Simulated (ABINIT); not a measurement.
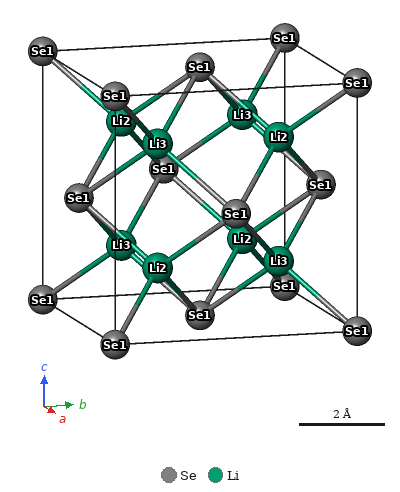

**Figure 1.** The structure (ball-and-stick view of the cell 4 times as large as that of the calculation, set on its symmetry axes, seen at an oblique angle; atoms are numbered from 1 in the order of the input).

**Optical-spectrum calculation, with input and output: Li₂Se (part 1 of 2)**

The run: optical-spectrum calculation of Li₂Se (Fm-3m, 3 atoms in the cell). Method and program: Kohn-Sham DFT of a periodic cell, LDA, PseudoDojo NC SR LDA v0.4.1 standard, no spin polarisation (ABINIT 10.8.3).

The structure derives from an entry of the Crystallography Open Database.

**The input**
```
# Datasets
ndtset 3

# Pseudopotentials
pp_dirpath "./"
pseudos "Se.upf, Li.upf"

# Structure
acell 4.246176221 4.246176221 4.246176221 Angstrom
rprim
     0.0000000000     0.7071067812     0.7071067812
     0.7071067812     0.0000000000     0.7071067812
     0.7071067812     0.7071067812     0.0000000000
ntypat 2
znucl 34 3
natom 3
typat 1 2 2
xred
            0.0            0.0            0.0
            3/4            3/4            3/4
            1/4            1/4            1/4

# Plane-wave basis
ecut 40.0

# k points
ngkpt 6 6 6
nshiftk 4
shiftk
     0.5000000000     0.5000000000     0.5000000000
     0.5000000000     0.0000000000     0.0000000000
     0.0000000000     0.5000000000     0.0000000000
     0.0000000000     0.0000000000     0.5000000000
istwfk *1

# Exchange and correlation
ixc 7

# Bands and occupations
occopt 1

# SCF cycle
nstep 80
diemac 6.0

# Output
iomode 3
prteig 0
prtebands 0

# Dataset 1: ground state
nband1 11
tolvrs1 1.0e-12
prtden1 1
prtwf1 0
kptopt1 1

# Dataset 2: empty bands at fixed density
iscf2 -2
getden2 1
nband2 21
nbdbuf2 4
tolwfr2 1.0e-12
nstep2 120
prtden2 0
kptopt2 1

# Dataset 3: wave functions and velocity matrix elements in the full zone
optdriver3 8
wfk_task3 "wfk_optics_fullbz"
getwfk3 2
nband3 17
kptopt3 1
prtevk3 1
inclvkb3 2
```

**File optic.abi**
```
&FILES
 ddkfile_1 = 'runo_DS3_1_EVK.nc',
 ddkfile_2 = 'runo_DS3_2_EVK.nc',
 ddkfile_3 = 'runo_DS3_3_EVK.nc',
 wfkfile = 'runo_DS3_WFK.nc'
/
&PARAMETERS
 broadening = 0.001837,
 domega = 0.002,
 maxomega = 0.8,
 scissor = 0.000000,
 tolerance = 0.002
/
&COMPUTATIONS
 num_lin_comp = 1,
 lin_comp = 11,
 num_nonlin_comp = 0
/
```

Run as:
```bash
abinit run.abi > log 2>&1
optic optic.abi > optic.log 2>&1
```

**What the program printed**
```
.Version 10.8.3 of ABINIT
 DATASET    1 : space group Fm -3 m (#225); Bravais cF (face-center cubic)
================================================================================
 Values of the parameters that define the memory need for DATASET  1.
     intxc =       0    ionmov =       0      iscf =       7    lmnmax =       6
     lnmax =       6     mgfft =      48  mpssoang =       3    mqgrid =    3001
     natom =       3  nloc_mem =       1    nspden =       1   nspinor =       1
    nsppol =       1      nsym =      48    n1xccc =    2501    ntypat =       2
    occopt =       1   xclevel =       1
       mpw =        4434          nfft =      110592          nkpt =          28
================================================================================
================================================================================

 DATASET    2 : space group Fm -3 m (#225); Bravais cF (face-center cubic)
================================================================================
 Values of the parameters that define the memory need for DATASET  2.
     intxc =       0    ionmov =       0      iscf =      -2    lmnmax =       6
     lnmax =       6     mgfft =      48  mpssoang =       3    mqgrid =    3001
     natom =       3  nloc_mem =       1    nspden =       1   nspinor =       1
    nsppol =       1      nsym =      48    n1xccc =    2501    ntypat =       2
    occopt =       1   xclevel =       1
       mpw =        4434          nfft =      110592          nkpt =          28
================================================================================
================================================================================

 DATASET    3 : space group Fm -3 m (#225); Bravais cF (face-center cubic)
================================================================================
 Values of the parameters that define the memory need for DATASET  3.
     intxc =       0    ionmov =       0      iscf =       7    lmnmax =       6
     lnmax =       6     mgfft =      48  mpssoang =       3    mqgrid =    3001
     natom =       3  nloc_mem =       1    nspden =       1   nspinor =       1
    nsppol =       1      nsym =      48    n1xccc =    2501    ntypat =       2
    occopt =       1   xclevel =       1
       mpw =        4434          nfft =      110592          nkpt =          28
================================================================================
================================================================================

--------------------------------------------------------------------------------
------------- Echo of variables that govern the present computation ------------
--------------------------------------------------------------------------------
 -outvars: echo values of preprocessed input variables --------
            acell      8.0241101400E+00  8.0241101400E+00  8.0241101400E+00 Bohr
              amu      7.89600000E+01  6.94100000E+00
           diemac      6.00000000E+00
             ecut      4.00000000E+01 Hartree
           getden1          0
           getden2          1
           getden3          0
           getwfk1          0
           getwfk2          0
           getwfk3          2
             iscf1          7
             iscf2         -2
             iscf3          7
              ixc           7
           jdtset        1    2    3
         kptrlatt        6   -6    6     -6    6    6     -6   -6    6
          kptrlen      6.80868323E+01
            natom           3
            nband1         11
            nband2         21
            nband3         17
           nbdbuf1          0
           nbdbuf2          4
           nbdbuf3          0
           ndtset           3
            ngfft          48      48      48
             nkpt          28
            nstep1         80
            nstep2        120
            nstep3         80
             nsym          48
           ntypat           2
        optdriver1          0
        optdriver2          0
        optdriver3          8
           prtden1          1
           prtden2          0
           prtden3          1
        prtebands           0
           prteig           0
           prtevk1          0
           prtevk2          0
           prtevk3          1
            prtwf1          0
            prtwf2          1
            prtwf3          1
            rprim      0.0000000000E+00  7.0710678120E-01  7.0710678120E-01
                       7.0710678120E-01  0.0000000000E+00  7.0710678120E-01
                       7.0710678120E-01  7.0710678120E-01  0.0000000000E+00
           shiftk      5.00000000E-01  5.00000000E-01  5.00000000E-01
          spgroup         225
           tolvrs1     1.00000000E-12
           tolvrs2     0.00000000E+00
           tolvrs3     0.00000000E+00
           tolwfr1     0.00000000E+00
           tolwfr2     1.00000000E-12
           tolwfr3     0.00000000E+00
            typat      1  2  2
         wfk_task1          0
         wfk_task2          0
         wfk_task3          7
           xangst      0.0000000000E+00  0.0000000000E+00  0.0000000000E+00
                       4.5037500001E+00  4.5037500001E+00  4.5037500001E+00
                       1.5012500000E+00  1.5012500000E+00  1.5012500000E+00
            xcart      0.0000000000E+00  0.0000000000E+00  0.0000000000E+00
                       8.5108540397E+00  8.5108540397E+00  8.5108540397E+00
                       2.8369513466E+00  2.8369513466E+00  2.8369513466E+00
             xred      0.0000000000E+00  0.0000000000E+00  0.0000000000E+00
                       7.5000000000E-01  7.5000000000E-01  7.5000000000E-01
                       2.5000000000E-01  2.5000000000E-01  2.5000000000E-01
            znucl       34.00000    3.00000

================================================================================

 chkinp: Checking input parameters for consistency, jdtset=   1.

 chkinp: Checking input parameters for consistency, jdtset=   2.

 chkinp: Checking input parameters for consistency, jdtset=   3.

================================================================================
== DATASET  1 ==================================================================

--- !DatasetInfo
iteration_state: {dtset: 1, }
dimensions: {natom: 3, nkpt: 28, mband: 11, nsppol: 1, nspinor: 1, nspden: 1, mpw: 4434, }
cutoff_energies: {ecut:  40.0, pawecutdg:  -1.0, }
electrons: {nelect:   2.20000000E+01, charge:   0.00000000E+00, occopt:   1.00000000E+00, tsmear:   1.00000000E-02, }
meta: {optdriver: 0, ionmov: 0, optcell: 0, iscf: 7, paral_kgb: 0, }
...

 Exchange-correlation functional for the present dataset will be:
  LDA: Perdew-Wang 92 LSD fit to Ceperley-Alder data - ixc=7
  J.P.Perdew and Y.Wang, PRB 45, 13244 (1992)

 Real(R)+Recip(G) space primitive vectors, cartesian coordinates (Bohr,Bohr^-1):
 R(1)=  0.0000000  5.6739027  5.6739027  G(1)= -0.0881228  0.0881228  0.0881228
 R(2)=  5.6739027  0.0000000  5.6739027  G(2)=  0.0881228 -0.0881228  0.0881228
 R(3)=  5.6739027  5.6739027  0.0000000  G(3)=  0.0881228  0.0881228 -0.0881228
 Unit cell volume ucvol=  3.6532185E+02 bohr^3
 Angles (23,13,12)=  6.00000000E+01  6.00000000E+01  6.00000000E+01 degrees

 getcut: wavevector=  0.0000  0.0000  0.0000  ngfft=  48  48  48
         ecut(hartree)=     40.000   => boxcut(ratio)=   2.10111

--- Pseudopotential description ------------------------------------------------
- pspini: atom type   1  psp file is ./Se.upf
  34.00000  16.00000  180309                  znucl, zion, pspdat
12 -1012 2 -1 1198                            pspcod,pspxc,lmax,lloc,mmax
     nproj     2     2     2

- pspini: atom type   2  psp file is ./Li.upf
   3.00000   3.00000  180309                  znucl, zion, pspdat
12 -1012 1 -1 1944                            pspcod,pspxc,lmax,lloc,mmax
     nproj     2     2     0

   7.39318354E+02                                ecore*ucvol(ha*bohr**3)
--------------------------------------------------------------------------------

================================================================================

--- !BeginCycle
iteration_state: {dtset: 1, }
solver: {iscf: 7, nstep: 80, nline: 4, wfoptalg: 0, }
tolerances: {tolvrs: 1.00E-12, }
...

     iter   Etot(hartree)      deltaE(h)  residm     vres2
 ETOT  1  -130.69284335660    -1.307E+02 2.549E+00 2.381E+03
 ETOT  2  -134.89208307796    -4.199E+00 2.090E-01 5.920E+03
 ETOT  3  -135.42273470754    -5.307E-01 1.551E-03 1.193E+03
 ETOT  4  -135.53361183022    -1.109E-01 1.135E-04 2.021E+02
 ETOT  5  -135.55463637859    -2.102E-02 3.995E-05 1.514E+01
 ETOT  6  -135.55630899145    -1.673E-03 8.294E-06 2.811E-01
 ETOT  7  -135.55631496886    -5.977E-06 3.013E-07 2.263E-01
 ETOT  8  -135.55633966269    -2.469E-05 8.192E-08 1.458E-03
 ETOT  9  -135.55633982267    -1.600E-07 4.427E-10 1.335E-05
 ETOT 10  -135.55633982432    -1.646E-09 9.284E-12 3.862E-08
 ETOT 11  -135.55633982433    -1.222E-11 6.262E-14 9.990E-10
 ETOT 12  -135.55633982432     8.896E-12 7.331E-16 5.789E-11
 ETOT 13  -135.55633982432     4.604E-12 2.747E-17 2.298E-12
 ETOT 14  -135.55633982432    -6.139E-12 1.461E-18 5.330E-14

 At SCF step   14       vres2   =  5.33E-14 < tolvrs=  1.00E-12 =>converged.

 Cartesian components of stress tensor (hartree/bohr^3)
  sigma(1 1)=  9.17402053E-05  sigma(3 2)=  0.00000000E+00
  sigma(2 2)=  9.17402053E-05  sigma(3 1)=  0.00000000E+00
  sigma(3 3)=  9.17402053E-05  sigma(2 1)=  0.00000000E+00
```

Timing: the ABINIT run behind this (3 atoms in its input) took 2.6 min of wall time on one thread of Arm Neoverse V2. The host was shared with other jobs.
